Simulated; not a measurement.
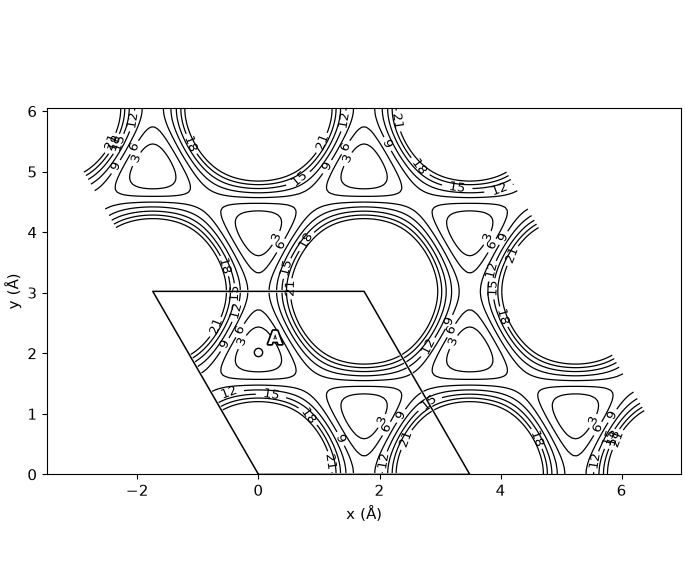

A bilayer of two ZrBr sheets, the upper one turned by 180 degrees about the normal (8 atoms in the cell). 
- The upper layer of a bilayer is slid over the lower one; relaxed at each slide: nothing; the origin of the map has Br5 above Br4; the distance between the facing planes is held at 3.48 Å.
- Places are given modulo a cell vector. The map is drawn in real space over the plane of the slide.
- The grid has 6 × 6 points; 7 points were computed and 29 follow by symmetry.
- Energies are in mJ/m², from the lowest grid point.
- At a held distance the lowest stacking need not be the one that binds best once the distance relaxes.
- Method: DFT PBE+D3(BJ), scalar-relativistic, plane waves, PAW. Settings: cutoff 420 eV, k-mesh 12×12×1, gaussian smearing 0.1 eV, no spin polarisation.

Drawn: contour lines labelled in mJ/m² (none above 21), the outline of one cell of the 2 × 2 shown, the point A. Between grid points the surface is interpolated.

### What is the easiest way out of the well at A, and how high is the barrier?

The easiest path leads from the well at (2/6, 4/6) of the cell vectors to a well of about the same depth at (4/6, 2/6) of the cell vectors. Its highest point lies about 7.4 mJ/m² above the bottom of the first well on the interpolated surface, at (3/6, 0/6) of the cell vectors. This is the barrier on the constrained surface; relaxing the other coordinates would change it.

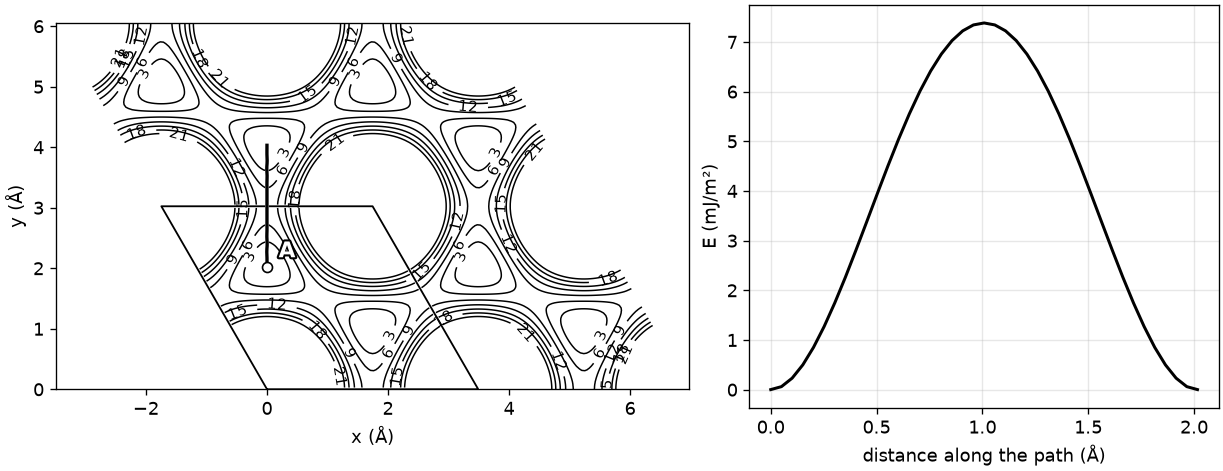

The picture shows contour lines labelled in mJ/m² (none above 21), a line along the lowest path, the outline of one cell of the 2 × 2 shown, the energy along the path at the right. Between grid points the surface is interpolated.

Timing: the run behind this (8 atoms in its input) needed 3.7 min of wall time on one thread of Intel Xeon 6975P-C (Granite Rapids). Launch command: `dft run input.yaml --threads 1 --pin off --max-ram 3072MiB --backend cpu --events-out ev --progress --plain --runs-dir out`. The host was shared with other jobs. The program was a development build.
